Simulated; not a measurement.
## Si: single-point calculation

Si (slab, 8 atoms in the cell), computed with DFT PBE, scalar-relativistic, plane waves, PAW, PAW set soft_1, no spin polarisation.

The structure derives from a Materials Project entry. Figures and captions count atoms from 1; the log counts them from 0 in places.

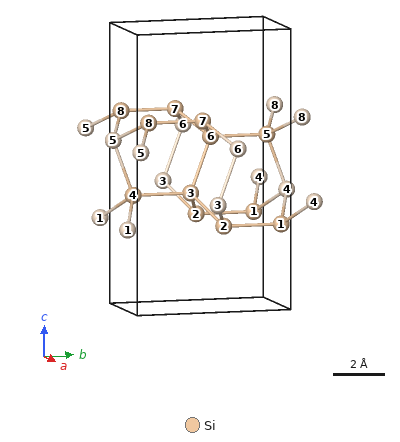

Fig. 1: The input geometry (ball-and-stick view of the cell of the calculation, with the vacuum cut short, seen slightly off an axis; neighbours outside the cell are drawn fainter; atoms are numbered from 1 in the order of the input).

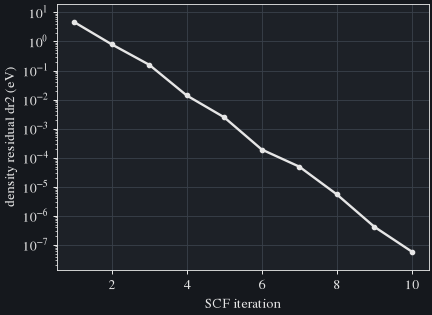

Fig. 2: Convergence of the self-consistent field: density residual dr2 against the SCF iteration. The residual falls at every step.

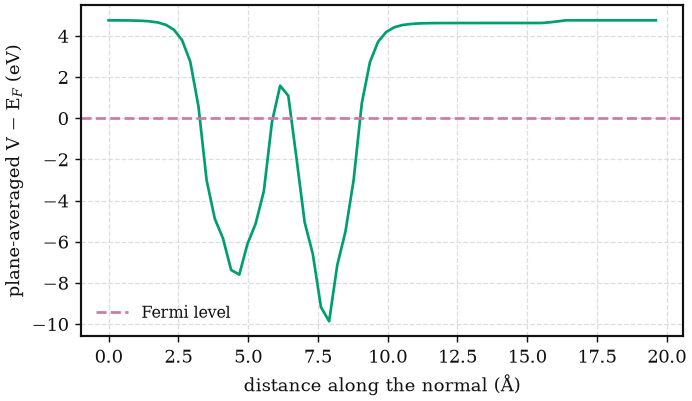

Fig. 3: Plane average of the electrostatic potential energy of an electron across the cell, from the Fermi level. The vacuum level lies 4.63 eV above the Fermi level on the upper side and 4.76 eV on the lower.

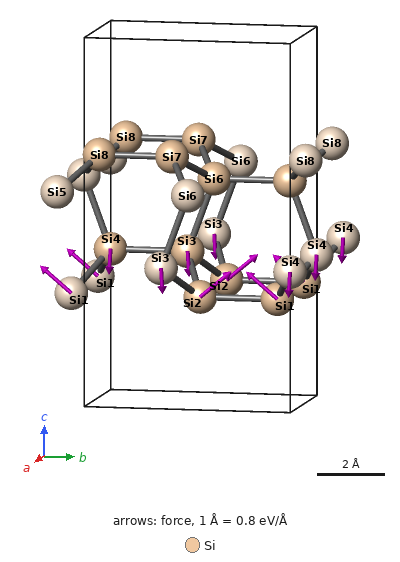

Fig. 4: Forces on the atoms as pink arrows (ball-and-stick view of the cell of the calculation, with the vacuum cut short, seen slightly off an axis; neighbours outside the cell are drawn fainter; atoms are numbered from 1 in the order of the input); the smallest are left out. The largest act on Si1, Si2 (1.01 eV/Å); Si3, Si4 (0.64 eV/Å). The geometry is not a stationary point of this energy.

The input and output of the run follow.

The input:
```yaml
crystal:
  lattice:
    - [3.8510821816, 0.0, 0.0]
    - [0.0, 6.3646812169, 0.0]
    - [0.0, 0.0, 19.7525434844]
  atoms:
    - { symbol: Si, position: [0.0, 0.9370679252, 0.2025055661] }
    - { symbol: Si, position: [0.0, 0.5629320748, 0.2025055661] }
    - { symbol: Si, position: [0.5, 0.4370679252, 0.2587875162] }
    - { symbol: Si, position: [0.5, 0.0629320748, 0.2587875162] }
    - { symbol: Si, position: [0.5, 0.9333044677, 0.3720589469] }
    - { symbol: Si, position: [0.5, 0.5666955323, 0.3720589469] }
    - { symbol: Si, position: [0.0, 0.4259907537, 0.4177964975] }
    - { symbol: Si, position: [0.0, 0.0740092463, 0.4177964975] }
basis:
  ecutwfc: 420
kpoints:
  mp_grid: { grid: [7, 4, 1] }
hamiltonian:
  xc: pbe
  pseudopotentials: { kind: paw, paw: { folder: soft_1 } }
scf:
  occupations: { method: gaussian, width: 0.05 }
output:
  forces: true
  eigenvalues: true
efield:
  axis: 3
  dipole_correction: true
  ramp_width: 0.04
```

Launch command:
```bash
dft run input.yaml --threads 2 --pin off --max-ram 6144MiB --backend cpu --events-out ev --progress --plain --runs-dir out
```

Output:
```
Engine: dft, x86_64-unknown-linux-gnu
Pseudopotentials: kind: paw
Pseudopotential: Si, paw, valence charge 4, recommended cutoff 420 eV (normal), [file]
Functional definition: PBE
  parameter kappa = 0.804
  parameter beta = 0.06672455060314922
  exchange = pbe_x(kappa = kappa, mu = beta*pi^2/3)
  correlation = pbe_c(beta = beta)
Crystal: 8 atoms, lattice volume = 484.153 Å³
Basis set: ecut = 420 eV, 9523 PW (Γ), exchange–correlation on 54×90×270 points (8 copies of the dense FFT grid, shifted against one another)
Bands: 24, of which v1, the nominal top of the filled ones, is band 16 counted from 1 (15 counted from 0)
Symmetry: 4 space group operations
Space group: Pmm2 (ITA 25), of the structure as read, at distance tolerance 7.9e-5 Å
k-points: 12 of 28
Non-local potential: Si, projectors of the file, l = 0: 2, l = 1: 2, l = 2: 1
PAW form: soft (Blöchl's): semilocal exchange-correlation on the pseudo side does not see the compensation charge
PAW one-centre angular grid: Si, 110 points (default); XC on 64 Gauss nodes
Initial density: superposition of atomic densities (neutral atoms: chi_scale 0, normalization atom)
Initial wavefunctions: pseudopotential atomic-orbital guess
Functional: x = pbe(κ = 0.804, μ = 0.2195149727645171), c = pbe(β = 0.06672455060314922)
SCF iter   1: F=—  HF=-5083.632522 eV  |F-HF|=—  |Δ(HF+E_count)|=         —  Δρ=2.57e-2  dr2=4.65e0  ethr=3.10e-3  p=-0.000 e·Å  D=-3.72e-8 V/Å  ΔV_dip=0.00 eV  dr2_dipole=6.74e-6  V_vac-E_F(+/−)=6.11/6.11 eV  ⟨swp⟩=12.2  Hψ=2399  notcnv=0  defer=2
efield: sawtooth ramp at fractional position 0.7902 (placed from the atoms, in the widest stretch of the axis that holds none; the zero of the levels goes with the place), width 0.0400; the density the first Hamiltonian is built on has a dipole p = -0.000 e·Å; the dipole correction subtracts the counter field D = -3.72e-8 V/Å, which shifts the + side's vacuum level by +0.00 eV against the − side's; the planar-averaged density in the ramp window peaks in size at 6.5e-8 e/Å³
preconditioner: auto → LDOS  [insulator: Δε(μ)=0.079 eV  Ē_g=7.407 eV  σ=0.050 eV  W_gap=0.51  n_scr=34 (ndim 8)  ℏωp=9.5 eV  f_vac=0.547  D(μ)=3.83/eV (n_scr^D=16)  ε∞_Penn≈2.7  β→1.0]
SCF iter   2: F=—  HF=-5082.646960 eV  |F-HF|=—  |Δ(HF+E_count)|=   9.86e-1  Δρ=9.18e-3  dr2=7.97e-1  ethr=3.10e-3  p=0.032 e·Å  D=1.20e-2 V/Å  ΔV_dip=-0.24 eV  dr2_dipole=2.79e-2  V_vac-E_F(+/−)=4.63/4.86 eV  ⟨swp⟩=4.1  Hψ=804  notcnv=0  defer=28
SCF iter   3: F=—  HF=-5082.531795 eV  |F-HF|=—  |Δ(HF+E_count)|=   1.15e-1  Δρ=2.97e-3  dr2=1.58e-1  ethr=2.49e-3  p=0.020 e·Å  D=7.65e-3 V/Å  ΔV_dip=-0.15 eV  dr2_dipole=7.04e-5  V_vac-E_F(+/−)=4.87/5.02 eV  ⟨swp⟩=3.1  Hψ=585  notcnv=0  defer=28
SCF iter   4: F=—  HF=-5082.499920 eV  |F-HF|=—  |Δ(HF+E_count)|=   3.19e-2  Δρ=9.68e-4  dr2=1.39e-2  ethr=4.95e-4  p=0.021 e·Å  D=8.01e-3 V/Å  ΔV_dip=-0.16 eV  dr2_dipole=2.36e-4  V_vac-E_F(+/−)=4.72/4.87 eV  ⟨swp⟩=3.3  Hψ=550  notcnv=0  defer=29
SCF iter   5: F=—  HF=-5082.497197 eV  |F-HF|=—  |Δ(HF+E_count)|=   2.72e-3  Δρ=3.18e-4  dr2=2.46e-3  ethr=4.35e-5  p=0.020 e·Å  D=7.56e-3 V/Å  ΔV_dip=-0.15 eV  dr2_dipole=2.34e-4  V_vac-E_F(+/−)=4.66/4.81 eV  ⟨swp⟩=2.1  Hψ=454  notcnv=0  defer=29
SCF iter   6: F=—  HF=-5082.497049 eV  |F-HF|=—  |Δ(HF+E_count)|=   1.47e-4  Δρ=1.02e-4  dr2=1.92e-4  ethr=7.68e-6  p=0.019 e·Å  D=7.27e-3 V/Å  ΔV_dip=-0.14 eV  dr2_dipole=4.43e-5  V_vac-E_F(+/−)=4.63/4.77 eV  ⟨swp⟩=2.2  Hψ=429  notcnv=0  defer=29
SCF iter   7: F=—  HF=-5082.497058 eV  |F-HF|=—  |Δ(HF+E_count)|=   8.51e-6  Δρ=4.66e-5  dr2=4.95e-5  ethr=5.98e-7  p=0.019 e·Å  D=7.02e-3 V/Å  ΔV_dip=-0.14 eV  dr2_dipole=1.42e-5  V_vac-E_F(+/−)=4.63/4.76 eV  ⟨swp⟩=2.0  Hψ=400  notcnv=0  defer=29
SCF iter   8: F=—  HF=-5082.497017 eV  |F-HF|=—  |Δ(HF+E_count)|=   4.14e-5  Δρ=1.57e-5  dr2=5.52e-6  ethr=1.55e-7  p=0.018 e·Å  D=6.85e-3 V/Å  ΔV_dip=-0.14 eV  dr2_dipole=2.28e-6  V_vac-E_F(+/−)=4.62/4.76 eV  ⟨swp⟩=2.3  Hψ=420  notcnv=0  defer=29
SCF iter   9: F=—  HF=-5082.497017 eV  |F-HF|=—  |Δ(HF+E_count)|=   6.76e-7  Δρ=4.51e-6  dr2=4.24e-7  ethr=1.73e-8  p=0.018 e·Å  D=6.76e-3 V/Å  ΔV_dip=-0.13 eV  dr2_dipole=1.33e-7  V_vac-E_F(+/−)=4.62/4.76 eV  ⟨swp⟩=2.6  Hψ=431  notcnv=0  defer=29
SCF iter  10: F=-5082.497017 eV  HF=-5082.497017 eV  |F-HF|=1.20e-8  |Δ(HF+E_count)|=   1.49e-7  Δρ=1.75e-6  dr2=5.91e-8  ethr=3.13e-10  p=0.018 e·Å  D=6.73e-3 V/Å  ΔV_dip=-0.13 eV  dr2_dipole=1.99e-8  V_vac-E_F(+/−)=4.63/4.76 eV  ⟨swp⟩=17.1  Hψ=2078  notcnv=0
SCF 1 converged in 10 iterations: F = -5082.497017 eV  dr2 = 5.91e-8
  greatest PAW one-centre occupation: 0.648 electrons in one spin orbital (limit 2), on the Si atom at site 0 (counted from 0), in its partial waves of l = 0
SCF converged after 10 iterations
Free energy (F): -5082.497017 eV
Harris-Foulkes:  -5082.497017 eV  (|F-HF|=1.20e-8)
Internal energy: -5082.491558 eV  (E = F + TS)
E sigma→0 (E₀):  -5082.494288 eV
Entropy (-TS):   -0.005460 eV (-0.682 meV/atom)
Fermi energy:    -1.083801 eV
Dipole field:    D = 0.006609 V/Å  (p = 0.017684 e·Å, saw-weighted, corrected)
Work function:   Φ+ = 4.6265 eV   Φ− = 4.7571 eV
Levels:          The Fermi level and band energies are counted from a zero that moves with the ramp; work functions are not
--- Per-component energies (eV) ---
  E_band       = -187.291214
  E_kinetic    = 316.403273
  E_local      = -6050.265177  (includes V_loc(G=0)·N_el)
  E_nonlocal   = 181.846665
  E_hartree    = 2875.381132
  E_xc         = -446.212526
  E_vxc        = -374.429951  (∫ρ·V_xc dr)
  E_paw        = -4091.351105  (= ΣΔE_a)
  E_vpaw       = -11.601175  (= ΣTr[D̂ρ^β])
  E_aug_tail   = 0.000312  (compensation charges beyond the density's cutoff)
  E_efield     = 0.000058  (sawtooth field / dipole correction)
  E_vefield    = -0.010896  (∫n·V_field dr)
  E_ewald      = 2131.705810
  E_smearing   = -0.005460  (= −TS)
  E_closure    = 0.000000  (closes the sum)
  Σ components = -5082.497017   (vs F -5082.497017, Δ=0.00e0)
--- Forces (eV/Å), atoms counted from 1 ---
  atom   1  Si     0.00000000    -0.77554327     0.65015520
  atom   2  Si     0.00000000     0.77554327     0.65015520
  atom   3  Si     0.00000000     0.03764128    -0.63713296
  atom   4  Si     0.00000000    -0.03764128    -0.63713296
  atom   5  Si     0.00000000     0.00763710    -0.00426685
  atom   6  Si     0.00000000    -0.00763710    -0.00426685
  atom   7  Si     0.00000000    -0.05256866    -0.00871801
  atom   8  Si     0.00000000     0.05256866    -0.00871801
  max |Σ_I F_I| component: 7.48e-5 eV/Å
--- Band table (eV; the first three rows and the last of 12) ---
  k-point 0: bands = ["-12.6158", "-11.3154", "-10.3039", "-8.9297", "-8.2821", "-7.8293", "-5.2709", "-4.8660", "-3.7467", "-3.4872", "-2.7416", "-2.2997", "-2.1580", "-1.9665", "-1.2133", "-1.0569", "-0.8030", "0.0855", "0.5783", "1.0213", "1.8297", "1.9374", "1.9441", "2.0938"]
  k-point 1: bands = ["-12.4175", "-11.1255", "-10.9525", "-9.6954", "-7.4750", "-6.9508", "-5.5125", "-4.7153", "-3.5841", "-3.2270", "-3.0059", "-2.5865", "-2.5023", "-2.1573", "-1.5480", "-1.2323", "-0.7582", "0.2352", "0.4751", "0.5862", "1.2162", "1.7755", "2.0724", "2.4353"]
  k-point 2: bands = ["-11.8774", "-11.7938", "-10.6155", "-10.5065", "-6.6107", "-6.4904", "-5.1115", "-5.0840", "-3.4006", "-3.3453", "-3.1676", "-3.0788", "-2.2371", "-2.1635", "-2.1181", "-2.0154", "-0.3478", "-0.0890", "0.7021", "0.8928", "1.1027", "1.3777", "2.0383", "2.0906"]
  k-point 11: bands = ["-10.4943", "-10.4328", "-9.7039", "-9.2791", "-8.0475", "-8.0353", "-7.3266", "-7.3091", "-4.0648", "-3.9515", "-3.5248", "-3.4835", "-3.1607", "-3.0923", "-1.9617", "-1.5234", "-0.9210", "-0.7029", "0.5915", "0.7470", "1.2276", "1.3905", "2.1904", "2.1969"]
```

Results in brief:

- outcome: converged
- electrons treated: 32
- free energy: −5082.4970 eV
- work function, top face: 4.63 eV
- work function, bottom face: 4.76 eV
- Fermi energy: −1.084 eV
- gap on the k-point mesh: none (metallic)
- work function (upper face): 4.63 eV
- largest force (length of the vector): 1.012 eV/Å
- hardware: 2 threads of AMD EPYC (Zen 5), 24 GiB of memory available, shared host
- wall time: 2.6 s (CPU time 5.1 s)
- peak memory: 0.62 GiB
